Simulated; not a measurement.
System: SnTe.

```xyz
8
Lattice="5.8793 0.0000 0.0000 0.0000 5.8793 0.0000 0.0000 0.0000 5.8793" Properties=species:S:1:pos:R:3 pbc="T T T"
Sn    0.0000    0.0000    0.0000
Sn    2.9396    2.9396    0.0000
Sn    2.9396    0.0000    2.9396
Sn    0.0000    2.9396    2.9396
Te    2.9396    0.0000    0.0000
Te    0.0000    2.9396    0.0000
Te    0.0000    0.0000    2.9396
Te    2.9396    2.9396    2.9396
```

Space group Fm-3m; computed pressure about 15 GPa in this cell.

Method: DFT, PBEsol, PAW with the program's default frozen-core files, scalar-relativistic; relaxation of cell and atoms.

> Predict the valence pseudo-density and electron localisation function between the atoms.

Sn–Te (2.94 Å): ρ at the midpoint is about 0.31 e/Å³; the ELF peaks at about 0.60 in the valence shell of Te, 1.2 Å from its nucleus, and is about 0.50 at the midpoint.

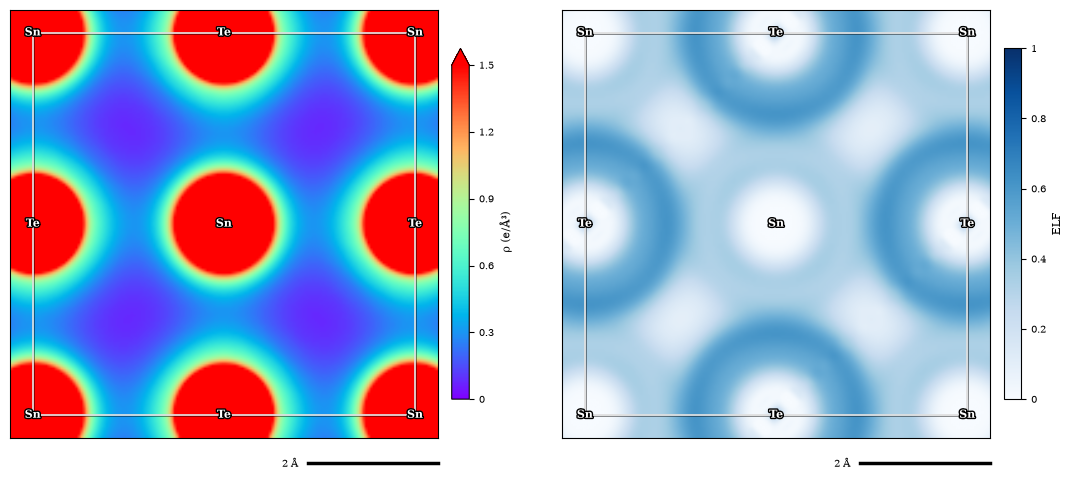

Computed valence pseudo-density and electron localisation function on the (100) plane of the conventional cell, in this order. 

The density is the valence pseudo-density of a PAW calculation; it isn't the true density close to the nuclei.

Cost: the PBEsol relaxation behind this (2 atoms in its input) needed 17 s of wall time on one thread of Intel Xeon 6975P-C (Granite Rapids), with a peak memory of 0.48 GiB. Command: `dft run input.yaml --threads 1 --pin off --max-ram 3072MiB --backend cpu --events-out ev --progress --plain --runs-dir out`. The host was shared, and the program was a development build.
